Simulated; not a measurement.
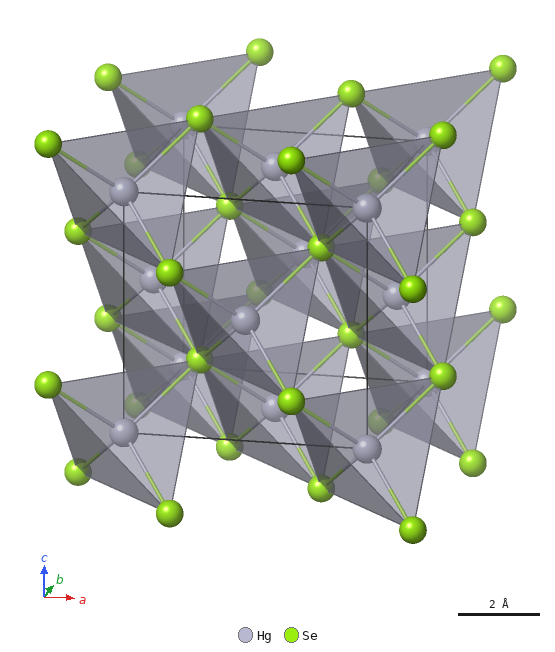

The starting point is crystalline HgSe (built on the HgSe-type type). Style: polyhedral. Shown: the conventional cell (4 times the calculation's cell), slightly off an axis. Lengths and directions refer to the drawn axes.

These are results of DFT PBE, spin-orbit coupling, plane waves, PAW, not measurements. Settings: plane-wave cutoff 420 eV; k-point mesh 10 × 10 × 10; occupations gaussian; smearing width 0.05 eV; spin-orbit.

The variant: All lengths are scaled by +1.3 % (volume +4.0 %), the atoms keeping their fractional coordinates. No relaxation follows.

What does the calculation give for the changed structure?

Answer. It costs 6.1 meV per atom. The pressure goes from 0.0 to −1.6 GPa. All forces vanish by symmetry. Near-neighbour distances before and after: Hg–Se 2.700 → 2.736 Å. The space group stays F-43m (No. 216).

Of two timed runs behind this (PBE single point with spin-orbit coupling; inputs of 2 atoms), the shorter took 7.4 s of wall time and the longer 9 s, on 4 threads of Arm Neoverse V2. The hosts were shared, so the times are rough. The program was a development build.
